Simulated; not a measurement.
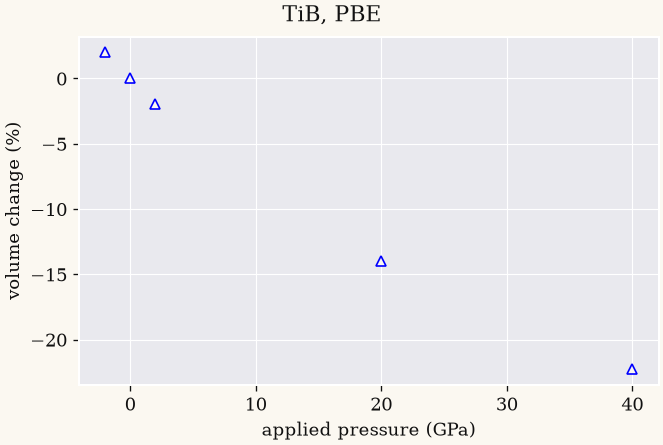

The plot gives the computed volume change against applied pressure for TiB, space group F-43m (No. 216).

Cell as given: a = 3.507 Å, b = 3.507 Å, c = 3.507 Å, α = 60.00°, β = 60.00°, γ = 60.00°; 2 atoms.

How it was computed, with an electronic-structure code: volume, enthalpy and cell of a crystal along a series of hydrostatic pressures at zero temperature, keeping its symmetry; changes are against the given cell; the k mesh follows the cell and the gap; plane waves with PAW datasets, Γ-centred k mesh. Level: PBE, no spin polarisation.

wave cutoff 420 eV; occupations Gaussian; k mesh at zero pressure 14×14×14; smearing width at zero pressure 0.1 eV.

The points at applied pressure 5 GPa and 10 GPa are left out of the plot. What values does the calculation give there?

```csv
applied pressure (GPa),volume change (%)
5,-4.48
10,-8.16
```

Run times: 7 timed runs behind this (inputs of 2 atoms) took 4.3 to 17 s of wall time each (median 10 s), on 1 to 2 threads of Arm Neoverse V1 (where recorded). Among them: PBE cell relaxation, 4.3 s on 2 threads. Some hosts were shared, and the program was a development build.
